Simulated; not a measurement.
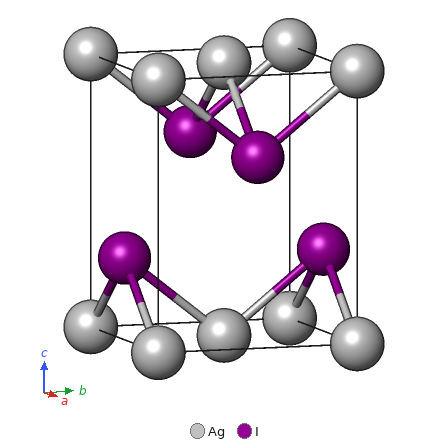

System: AgI, space group P4/nmm (No. 129). The picture shows the conventional cell.

Starting cell:
```yaml
crystal:
  lattice:
    - [4.58000, 0.00000, 0.00000]
    - [0.00000, 4.58000, 0.00000]
    - [0.00000, 0.00000, 6.00000]
  atoms:
    - { symbol: Ag, position: [0.00000, 0.00000, 0.00000] }
    - { symbol: Ag, position: [0.50000, 0.50000, 0.00000] }
    - { symbol: I, position: [0.50000, 0.00000, 0.30000] }
    - { symbol: I, position: [0.00000, 0.50000, 0.70000] }
```

Computed with an electronic-structure code: periodic Kohn-Sham DFT of a crystal at fixed atoms, scaled to the stated factor times the given cell, energy less spherical unpolarised free atoms. Level: LDA.

- method: all-electron LAPW
- relativity: scalar
- k mesh: 6×6×5
- occupations: Fermi–Dirac
- smearing width: 0.02 eV
- basis error target: 1 (meV/atom)
- nucleus: Gaussian

V(given) is 31.46 Å³/atom.

Predict the energy less free atoms against V/V(given). The V/V(given) takes the values 0.96, 0.99, 1.02, 1.06.

The energy less free atoms rises from −3.0374 eV/atom at V/V(given) 0.96 to −2.9548 eV/atom at 1.06.

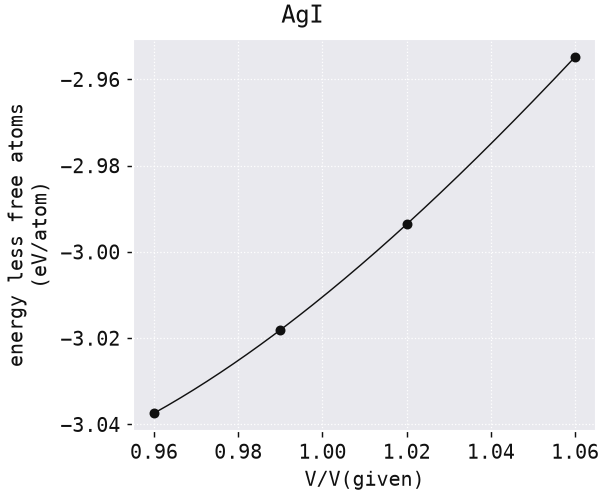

Note: no spin-orbit coupling on heavy atoms; the volumes run don't bracket the minimum of the energy, so any equilibrium value is extrapolated; the atomic fractions, and in a volume scan the shape, are frozen while scaling, which makes layered, chain and framework solids too stiff.

Run times: 4 timed runs behind this (inputs of 4 atoms) needed 53 to 59 s of wall time each, on one thread of Arm Neoverse V1. Launch command: `dft run input.yaml --threads 1 --pin off --max-ram 4096MiB --backend cpu --events-out ev --progress --plain --runs-dir out`. The hosts were shared, and the program was a development build.
